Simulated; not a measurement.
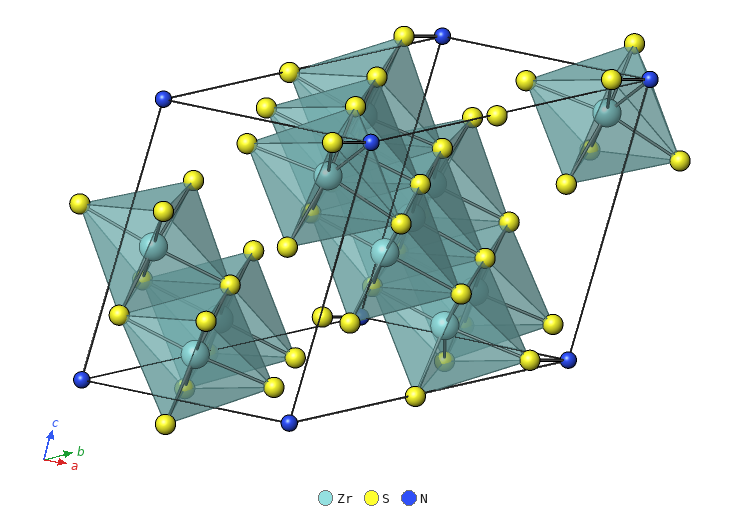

Crystal structure, polyhedral style, seen from a general direction. The wireframe shows the simulation cell. A few atoms beyond the faces are included.

The material is Zr9S18N. One cell contains 9 Zr, 18 S, 1 N, 28 atoms in all. The N atoms are each bonded to one Zr and one S in a bent arrangement. Some metal-metal contacts may not be counted. The contacts within bonding distance build Zr9S18N layers parallel to (111).

It goes back to a structure listed in the Materials Project, repeated into a supercell with a point defect put in. The atoms were relaxed in a fixed cell with DFT PBE, scalar-relativistic, plane waves, PAW.

Run time: the PBE relaxation behind this (28 atoms in its input) needed 16 min of wall time on 4 threads of virtual AMD Turin (Zen 5), with a peak memory of 3.2 GiB. The host was shared with other jobs. The program was a development build.
